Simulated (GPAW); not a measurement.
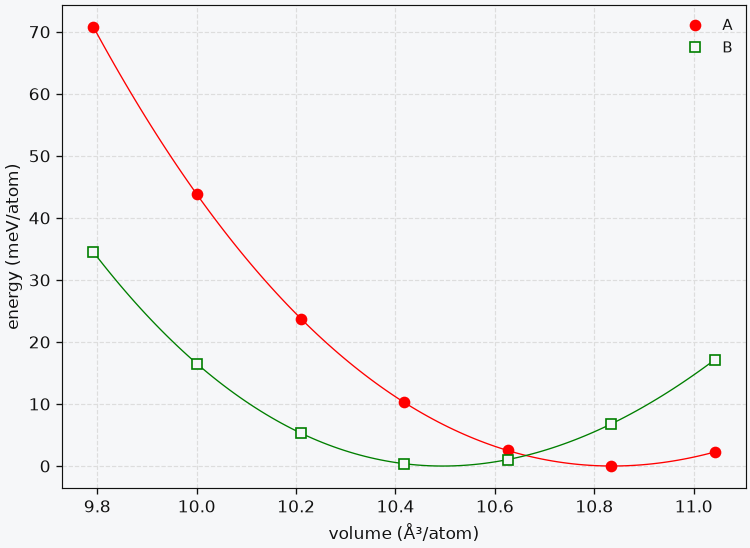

The figure compares two calculations of the energy against volume, each curve from its own zero. The first is for AlN, space group F-43m (No. 216).

The cell holds 2 atoms.

Computed with GPAW 26.7.0: PAW DFT in plane waves, on a grid or in atomic orbitals, no spin polarisation; energies at scaled volumes of the given cell, shape and fractions fixed, counted from the fit's minimum, third-order Birch-Murnaghan fit. Level: r2SCAN.

```json
{"setting": "k mesh", "value": "10×10×10"}
{"setting": "occupations", "value": "Fermi–Dirac"}
{"setting": "smearing width", "value": "0.05 eV"}
{"setting": "potentials", "value": "GPAW PAW data sets (gpaw data 1.2.1)"}
{"setting": "wave cutoff", "value": "800 eV"}
{"setting": "program settings", "value": "basis pw"}
```

In the second, the level changes from r2SCAN to optPBE-vdW.

### Which of A and B is the second calculation, and what did the change do?

A. The equilibrium volume rises from 10.49 to 10.84 Å³/atom (+3.3 %) and the bulk modulus falls from 209 to 190 GPa (−9.1 %).

For r2SCAN, limits of the calculation: the fit and the printed pressures may not fully agree, or the minimum may lie near the end of the range.

V0 and the bulk modulus come from third-order Birch–Murnaghan fits.

Wall times with 2 atoms in the input: optPBE-vdW equation of state, 75 s on one thread of AMD EPYC 7B13 (Zen 3); r2SCAN equation of state, 3.5 min on one thread of Arm Neoverse V2. The times give a sense of scale, and aren't a controlled comparison. The hosts were shared with other jobs, which can slow a run.
